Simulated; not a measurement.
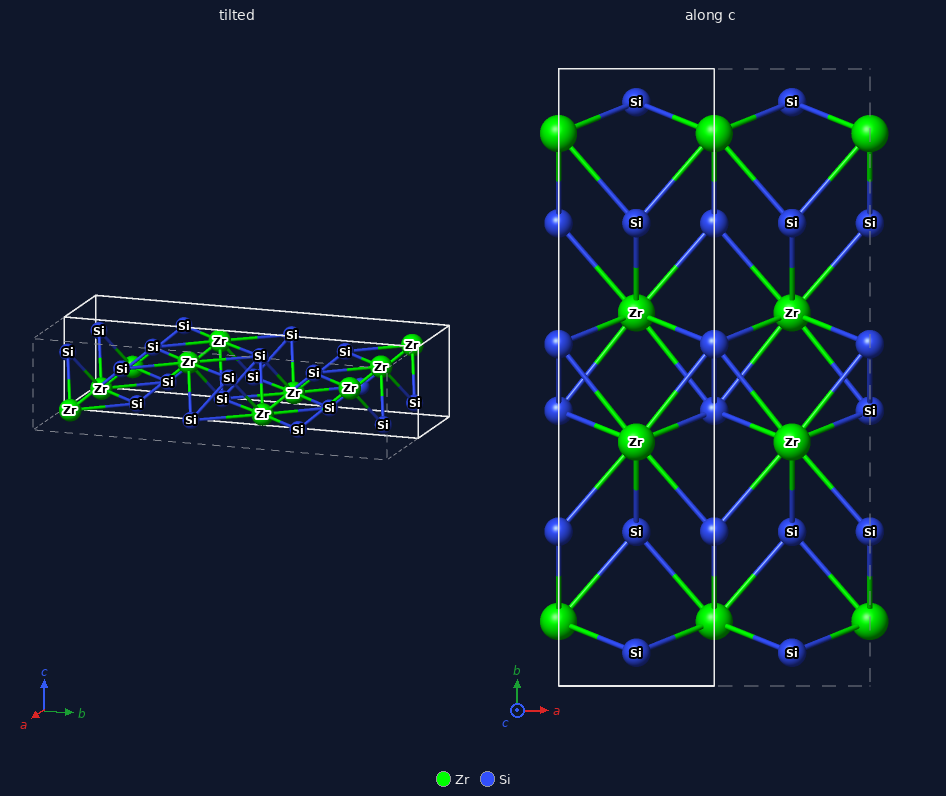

A ball-and-stick rendering, viewed slightly off an axis and along the c axis. Solid lines give the conventional unit cell, repeated here 2×1×1 times.

ZrSi$_{2}$, space group Cmcm (No. 63), a = 3.67 Å, b = 14.57 Å, c = 3.66 Å, α = 90.00°, β = 90.00°, γ = 90.00°.

Method used: DFT PBEsol, scalar-relativistic, plane waves, PAW. It ran with E_cut = 420 eV, k-points about 0.18 Å⁻¹ apart, Gaussian smearing of 0.1 eV, no spin polarisation.

Is the electronic structure metallic or gapped?

Answer. A metal: bands cross the Fermi level.

How far is the cell from zero pressure?

Answer. The computed pressure is 0.0 GPa, close to zero.

It goes back to a structure as deposited in the Crystallography Open Database. Earlier steps of the study, as a rule a relaxation of our own, may have changed the cell and positions, so they can lie some per cent off the listed ones. The program was used for an electronic-structure calculation on it.

Timing: a run of the PBEsol single point behind this (6 atoms in its input) took 17 s on 2 threads of Arm Neoverse V1, with a peak memory of 0.58 GiB. The host was shared, so the time is rough. The program was a development build.
